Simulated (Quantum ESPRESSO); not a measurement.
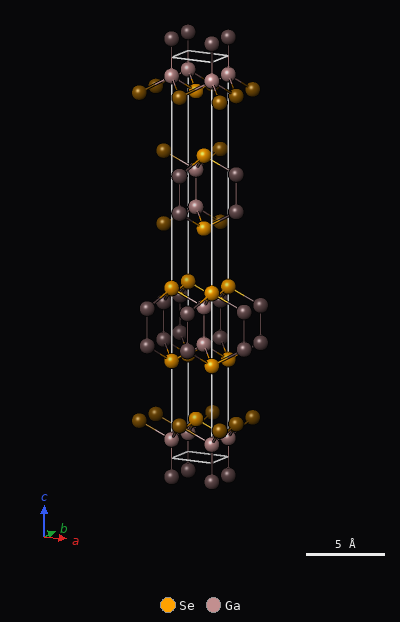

**Figure 1.** The structure as given in the input (ball-and-stick view of the cell 3 times as large as that of the calculation, set on its symmetry axes, seen slightly off an axis; neighbours outside the cell are drawn fainter). An atom can appear more than once, as a periodic image. Near neighbours in the periodic cell (some may lie outside the picture): Se has 3 Ga at 2.47 Å; Ga has 1 Ga at 2.44 Å and 3 Se at 2.47 Å.

## Run report: GaSe, band-structure run (part 1 of 3)

GaSe (R3m, 4 atoms in the cell), computed with Kohn-Sham DFT of a periodic cell, LDA, GBRV 1.5 LDA, no spin polarisation (Quantum ESPRESSO 7.5).

The structure derives from a Materials Project entry.

The input:
```
&CONTROL
  calculation = 'scf'
  prefix = 'pwscf'
  outdir = './tmp'
  pseudo_dir = './pseudo'
  tprnfor = .true.
  tstress = .true.
  disk_io = 'low'
/
&SYSTEM
  ibrav = 0
  celldm(1) = 8
  nat = 4
  ntyp = 2
  ecutwfc = 56
  ecutrho = 448
  nbnd = 34
  occupations = 'smearing'
  smearing = 'fd'
  degauss = 0.00367493
/
&ELECTRONS
  conv_thr = 8d-10
  electron_maxstep = 120
  mixing_beta = 0.5
/
ATOMIC_SPECIES
Se    78.9710 se_lda_v1.uspp.F.UPF
Ga    69.7230 ga_lda_v1.4.uspp.F.UPF
CELL_PARAMETERS alat
  0.4457604717094   0.2573599283359   2.0561870508242
 -0.4457604717094   0.2573599283359   2.0561870508242
  0.0000000000000  -0.5147198566718   2.0561870508242
ATOMIC_POSITIONS crystal
Se     0.5759746700    0.5759746700    0.5759746700
Se     0.7576723700    0.7576723700    0.7576723700
Ga     0.9535395200    0.9535395200    0.9535395200
Ga     0.0468134400    0.0468134400    0.0468134400
K_POINTS automatic
8 8 8 0 0 0
```

File bands.in:
```
&CONTROL
  calculation = 'bands'
  prefix = 'pwscf'
  outdir = './tmp'
  pseudo_dir = './pseudo'
  disk_io = 'low'
  verbosity = 'high'
/
&SYSTEM
  ibrav = 0
  celldm(1) = 8
  nat = 4
  ntyp = 2
  ecutwfc = 56
  ecutrho = 448
  nbnd = 34
  occupations = 'smearing'
  smearing = 'fd'
  degauss = 0.00367493
/
&ELECTRONS
  conv_thr = 1d-08
  electron_maxstep = 120
  mixing_beta = 0.5
  diago_full_acc = .true.
  startingwfc = 'random'
/
ATOMIC_SPECIES
Se    78.9710 se_lda_v1.uspp.F.UPF
Ga    69.7230 ga_lda_v1.4.uspp.F.UPF
CELL_PARAMETERS alat
  0.4457604717094   0.2573599283359   2.0561870508242
 -0.4457604717094   0.2573599283359   2.0561870508242
  0.0000000000000  -0.5147198566718   2.0561870508242
ATOMIC_POSITIONS crystal
Se     0.5759746700    0.5759746700    0.5759746700
Se     0.7576723700    0.7576723700    0.7576723700
Ga     0.9535395200    0.9535395200    0.9535395200
Ga     0.0468134400    0.0468134400    0.0468134400
K_POINTS crystal
60
 0.0000000000  0.0000000000  0.0000000000 1
 0.0555555556  0.0000000000  0.0000000000 1
 0.1111111111  0.0000000000  0.0000000000 1
 0.1666666667  0.0000000000  0.0000000000 1
 0.2222222222  0.0000000000  0.0000000000 1
 0.2777777778  0.0000000000  0.0000000000 1
 0.3333333333  0.0000000000  0.0000000000 1
 0.3888888889  0.0000000000  0.0000000000 1
 0.4444444444  0.0000000000  0.0000000000 1
 0.5000000000  0.0000000000  0.0000000000 1
 0.5000000000  0.0354221261 -0.0354221261 1
 0.5000000000  0.0708442522 -0.0708442522 1
 0.5000000000  0.1062663782 -0.1062663782 1
 0.5000000000  0.1416885043 -0.1416885043 1
 0.5000000000  0.1771106304 -0.1771106304 1
 0.8228893696  0.5000000000  0.1771106304 1
 0.7906004326  0.5000000000  0.2093995674 1
 0.7583114957  0.5000000000  0.2416885043 1
 0.7260225587  0.5000000000  0.2739774413 1
 0.6937336218  0.5000000000  0.3062663782 1
 0.6614446848  0.5000000000  0.3385553152 1
 0.6291557478  0.5000000000  0.3708442522 1
 0.5968668109  0.5000000000  0.4031331891 1
 0.5645778739  0.5000000000  0.4354221261 1
 0.5322889370  0.5000000000  0.4677110630 1
 0.5000000000  0.5000000000  0.5000000000 1
 0.3333333333  0.3333333333  0.3333333333 1
 0.1666666667  0.1666666667  0.1666666667 1
 0.0000000000  0.0000000000  0.0000000000 1
 0.0307777559  0.0000000000 -0.0307777559 1
 0.0615555119  0.0000000000 -0.0615555119 1
 0.0923332678  0.0000000000 -0.0923332678 1
 0.1231110237  0.0000000000 -0.1231110237 1
 0.1538887796  0.0000000000 -0.1538887796 1
 0.1846665356  0.0000000000 -0.1846665356 1
 0.2154442915  0.0000000000 -0.2154442915 1
 0.2462220474  0.0000000000 -0.2462220474 1
 0.2769998033  0.0000000000 -0.2769998033 1
 0.3077775593  0.0000000000 -0.3077775593 1
 0.3385553152  0.0000000000 -0.3385553152 1
 0.6614446848  0.3385553152  0.0000000000 1
 0.6291557478  0.3708442522  0.0000000000 1
 0.5968668109  0.4031331891  0.0000000000 1
 0.5645778739  0.4354221261  0.0000000000 1
 0.5322889370  0.4677110630  0.0000000000 1
 0.5000000000  0.5000000000  0.0000000000 1
 0.6614446848  0.6614446848  0.1771106304 1
 0.6453002163  0.6453002163  0.2093995674 1
 0.6291557478  0.6291557478  0.2416885043 1
 0.6130112794  0.6130112794  0.2739774413 1
 0.5968668109  0.5968668109  0.3062663782 1
 0.5807223424  0.5807223424  0.3385553152 1
 0.5645778739  0.5645778739  0.3708442522 1
 0.5484334054  0.5484334054  0.4031331891 1
 0.5322889370  0.5322889370  0.4354221261 1
 0.5161444685  0.5161444685  0.4677110630 1
 0.5000000000  0.5000000000  0.5000000000 1
 0.5000000000  0.0000000000  0.0000000000 1
 0.6614446848  0.1692776576  0.1692776576 1
 0.8228893696  0.3385553152  0.3385553152 1
```

Launch command:
```bash
OMP_NUM_THREADS=1 mpirun -n 2 pw.x -nk 2 -in pw.in > pw.out
OMP_NUM_THREADS=1 mpirun -n 2 pw.x -nk 2 -in bands.in > bands.out
```

Output:
```
This program is part of the open-source Quantum ESPRESSO suite
     for quantum simulation of materials; please cite
         "P. Giannozzi et al., J. Phys.:Condens. Matter 21 395502 (2009);
         "P. Giannozzi et al., J. Phys.:Condens. Matter 29 465901 (2017);
         "P. Giannozzi et al., J. Chem. Phys. 152 154105 (2020);
          URL
     in publications or presentations arising from this work. More details at

     Message from routine setup:
     using ibrav=0 with symmetry is DISCOURAGED, use correct ibrav instead

     K-points division:     npool     =       2
     Subspace diagonalization in iterative solution of the eigenvalue problem:
     a serial algorithm will be used

     G-vector sticks info
     --------------------
     sticks:   dense  smooth     PW     G-vecs:    dense   smooth      PW
     Sum        4207    2091    665               115905    40843    7243

     Using Slab Decomposition

     bravais-lattice index     =            0
     lattice parameter (alat)  =       8.0000  a.u.
     unit-cell volume          =     724.6467 (a.u.)^3
     number of atoms/cell      =            4
     number of atomic types    =            2
     number of electrons       =        50.00
     number of Kohn-Sham states=           34
     kinetic-energy cutoff     =      56.0000  Ry
     charge density cutoff     =     448.0000  Ry
     scf convergence threshold =      8.0E-10
     mixing beta               =       0.5000
     number of iterations used =            8  plain     mixing
     Exchange-correlation=  SLA  PZ   NOGX NOGC
                           (   1   1   0   0   0   0   0)

     celldm(1)=   8.000000  celldm(2)=   0.000000  celldm(3)=   0.000000
     celldm(4)=   0.000000  celldm(5)=   0.000000  celldm(6)=   0.000000

     crystal axes: (cart. coord. in units of alat)
               a(1) = (   0.445760   0.257360   2.056187 )
               a(2) = (  -0.445760   0.257360   2.056187 )
               a(3) = (   0.000000  -0.514720   2.056187 )

     reciprocal axes: (cart. coord. in units 2 pi/alat)
               b(1) = (  1.121679  0.647601  0.162112 )
               b(2) = ( -1.121679  0.647601  0.162112 )
               b(3) = (  0.000000 -1.295203  0.162112 )

     PseudoPot. # 1 for Se read from file:
     se_lda_v1.uspp.F.UPF
     Pseudo is Ultrasoft + core correction, Zval =  6.0
     Generated by new atomic code, or converted to UPF format
     Using radial grid of  877 points,  6 beta functions with:
                l(1) =   0
                l(2) =   0
                l(3) =   1
                l(4) =   1
                l(5) =   2
                l(6) =   2
     Q(r) pseudized with  8 coefficients,  rinner =    1.300   1.300   1.300
                                                       1.300   1.300

     PseudoPot. # 2 for Ga read from file:
     ga_lda_v1.4.uspp.F.UPF
     Pseudo is Ultrasoft + core correction, Zval = 19.0
     Generated by new atomic code, or converted to UPF format
     Using radial grid of  871 points,  6 beta functions with:
                l(1) =   0
                l(2) =   0
                l(3) =   1
                l(4) =   1
                l(5) =   2
                l(6) =   2
     Q(r) pseudized with  8 coefficients,  rinner =    1.250   1.250   1.250
                                                       1.250   1.250

     atomic species   valence    mass     pseudopotential
     Se                6.00    78.97100     Se( 1.00)
     Ga               19.00    69.72300     Ga( 1.00)

      6 Sym. Ops. (no inversion) found

   Cartesian axes

     site n.     atom                  positions (alat units)
         1        Se     tau(   1) = (  -0.0000000   0.0000000   3.5529350  )
         2        Se     tau(   2) = (  -0.0000000  -0.0000000   4.6737483  )
         3        Ga     tau(   3) = (   0.0000000   0.0000000   5.8819668  )
         4        Ga     tau(   4) = (   0.0000000  -0.0000000   0.2887716  )

     number of k points=    65  Fermi-Dirac smearing, width (Ry)=  0.0037
                       cart. coord. in units 2pi/alat
        k(    1) = (   0.0000000   0.0000000   0.0000000), wk =   0.0039062
        k(    2) = (   0.0000000  -0.1619004   0.0202640), wk =   0.0234375
        k(    3) = (   0.0000000  -0.3238007   0.0405281), wk =   0.0234375
        k(    4) = (   0.0000000  -0.4857011   0.0607921), wk =   0.0234375
        k(    5) = (  -0.0000000   0.6476015  -0.0810562), wk =   0.0117188
        k(    6) = (  -0.1402098  -0.0809502   0.0405281), wk =   0.0234375
        k(    7) = (  -0.1402098  -0.2428505   0.0607921), wk =   0.0468750
        k(    8) = (  -0.1402098  -0.4047509   0.0810562), wk =   0.0468750
        k(    9) = (  -0.1402098   0.7285516  -0.0607921), wk =   0.0468750
        k(   10) = (  -0.1402098   0.5666513  -0.0405281), wk =   0.0468750
        k(   11) = (  -0.1402098   0.4047509  -0.0202640), wk =   0.0468750
        k(   12) = (  -0.1402098   0.2428505   0.0000000), wk =   0.0234375
        k(   13) = (  -0.2804197  -0.1619004   0.0810562), wk =   0.0234375
        k(   14) = (  -0.2804197  -0.3238007   0.1013202), wk =   0.0468750
        k(   15) = (  -0.2804197   0.8095018  -0.0405281), wk =   0.0468750
        k(   16) = (  -0.2804197   0.6476015  -0.0202640), wk =   0.0468750
        k(   17) = (  -0.2804197   0.4857011   0.0000000), wk =   0.0234375
        k(   18) = (  -0.4206295  -0.2428505   0.1215843), wk =   0.0234375
        k(   19) = (  -0.4206295   0.8904520  -0.0202640), wk =   0.0468750
        k(   20) = (  -0.4206295   0.7285516  -0.0000000), wk =   0.0234375
        k(   21) = (   0.5608393   0.3238007  -0.1621124), wk =   0.0117188
        k(   22) = (   0.0000000   0.0000000   0.0607921), wk =   0.0078125
        k(   23) = (   0.0000000  -0.1619004   0.0810562), wk =   0.0234375
        k(   24) = (   0.0000000  -0.3238007   0.1013202), wk =   0.0234375
        k(   25) = (  -0.0000000   0.8095018  -0.0405281), wk =   0.0234375
        k(   26) = (  -0.0000000   0.6476015  -0.0202640), wk =   0.0234375
        k(   27) = (  -0.0000000   0.4857011   0.0000000), wk =   0.0234375
        k(   28) = (  -0.0000000   0.3238007   0.0202640), wk =   0.0234375
        k(   29) = (  -0.1402098  -0.0809502   0.1013202), wk =   0.0234375
        k(   30) = (  -0.1402098  -0.2428505   0.1215843), wk =   0.0468750
        k(   31) = (  -0.1402098   0.8904520  -0.0202640), wk =   0.0468750
        k(   32) = (  -0.1402098   0.7285516  -0.0000000), wk =   0.0468750
        k(   33) = (  -0.1402098   0.5666513   0.0202640), wk =   0.0468750
        k(   34) = (  -0.1402098   0.4047509   0.0405281), wk =   0.0468750
        k(   35) = (  -0.2804197  -0.1619004   0.1418483), wk =   0.0234375
        k(   36) = (  -0.2804197   0.9714022   0.0000000), wk =   0.0468750
        k(   37) = (  -0.2804197   0.8095018   0.0202640), wk =   0.0468750
        k(   38) = (  -0.2804197   0.6476015   0.0405281), wk =   0.0468750
        k(   39) = (  -0.2804197   0.4857011   0.0607921), wk =   0.0468750
        k(   40) = (   0.7010492   0.4047509  -0.1418483), wk =   0.0234375
        k(   41) = (   0.7010492   0.2428505  -0.1215843), wk =   0.0468750
        k(   42) = (   0.7010492   0.0809502  -0.1013202), wk =   0.0468750
        k(   43) = (   0.7010492  -0.0809502  -0.0810562), wk =   0.0234375
        k(   44) = (   0.5608393   0.3238007  -0.1013202), wk =   0.0234375
        k(   45) = (   0.5608393   0.1619004  -0.0810562), wk =   0.0468750
        k(   46) = (   0.4206295   0.2428505  -0.0607921), wk =   0.0234375
        k(   47) = (   0.0000000   0.0000000   0.1215843), wk =   0.0078125
        k(   48) = (   0.0000000  -0.1619004   0.1418483), wk =   0.0234375
        k(   49) = (  -0.0000000   0.9714022   0.0000000), wk =   0.0234375
        k(   50) = (  -0.0000000   0.8095018   0.0202640), wk =   0.0234375
        k(   51) = (  -0.0000000   0.6476015   0.0405281), wk =   0.0234375
        k(   52) = (  -0.1402098  -0.0809502   0.1621124), wk =   0.0234375
        k(   53) = (  -0.1402098   1.0523524   0.0202640), wk =   0.0468750
        k(   54) = (  -0.1402098   0.8904520   0.0405281), wk =   0.0468750
        k(   55) = (  -0.1402098   0.7285516   0.0607921), wk =   0.0468750
        k(   56) = (   0.8412590   0.4857011  -0.1215843), wk =   0.0234375
        k(   57) = (   0.8412590   0.3238007  -0.1013202), wk =   0.0468750
        k(   58) = (   0.8412590   0.1619004  -0.0810562), wk =   0.0234375
        k(   59) = (   0.7010492   0.4047509  -0.0810562), wk =   0.0234375
        k(   60) = (   0.0000000   0.0000000   0.1823764), wk =   0.0078125
        k(   61) = (  -0.0000000   1.1333026   0.0405281), wk =   0.0234375
        k(   62) = (  -0.0000000   0.9714022   0.0607921), wk =   0.0234375
        k(   63) = (   0.9814688   0.5666513  -0.1013202), wk =   0.0234375
        k(   64) = (   0.9814688   0.4047509  -0.0810562), wk =   0.0234375
        k(   65) = (  -0.0000000   0.0000000  -0.2431685), wk =   0.0039062

     Dense  grid:   115905 G-vectors     FFT dimensions: ( 120, 120, 120)

     Smooth grid:    40843 G-vectors     FFT dimensions: (  81,  81,  81)

     Initial potential from superposition of free atoms

     starting charge      47.9999, renormalised to      50.0000
     Starting wfcs are   32 randomized atomic wfcs +    2 random wfcs

     Self-consistent Calculation

     iteration #  1     ecut=    56.00 Ry     beta= 0.50
     Davidson diagonalization with overlap
     ethr =  1.00E-02,  avg # of iterations =  5.3

     total energy              =    -911.90244358 Ry
     estimated scf accuracy    <       9.71351369 Ry

     iteration #  2     ecut=    56.00 Ry     beta= 0.50
     Davidson diagonalization with overlap
     ethr =  1.00E-02,  avg # of iterations =  2.1

     total energy              =    -915.69034171 Ry
     estimated scf accuracy    <       4.19263011 Ry

     iteration #  3     ecut=    56.00 Ry     beta= 0.50
     Davidson diagonalization with overlap
     ethr =  8.39E-03,  avg # of iterations =  2.0

     total energy              =    -916.39427360 Ry
     estimated scf accuracy    <       0.87038604 Ry

     iteration #  4     ecut=    56.00 Ry     beta= 0.50
     Davidson diagonalization with overlap
     ethr =  1.74E-03,  avg # of iterations =  2.0

     total energy              =    -916.46810479 Ry
     estimated scf accuracy    <       0.06680301 Ry

     iteration #  5     ecut=    56.00 Ry     beta= 0.50
     Davidson diagonalization with overlap
     ethr =  1.34E-04,  avg # of iterations =  2.5

     total energy              =    -916.47926694 Ry
     estimated scf accuracy    <       0.00240058 Ry

     iteration #  6     ecut=    56.00 Ry     beta= 0.50
     Davidson diagonalization with overlap
     ethr =  4.80E-06,  avg # of iterations =  5.6

     total energy              =    -916.47954013 Ry
     estimated scf accuracy    <       0.00166201 Ry

     iteration #  7     ecut=    56.00 Ry     beta= 0.50
     Davidson diagonalization with overlap
     ethr =  3.32E-06,  avg # of iterations =  2.0

     total energy              =    -916.48003425 Ry
     estimated scf accuracy    <       0.00004630 Ry

     iteration #  8     ecut=    56.00 Ry     beta= 0.50
     Davidson diagonalization with overlap
     ethr =  9.26E-08,  avg # of iterations =  5.0
```

Time and hardware: the LDA band structure behind this (4 atoms in its input) needed 35 min of wall time on 2 MPI ranks of Intel Xeon Platinum 8259CL (Skylake/Cascade Lake). The host was shared, so the time is rough.
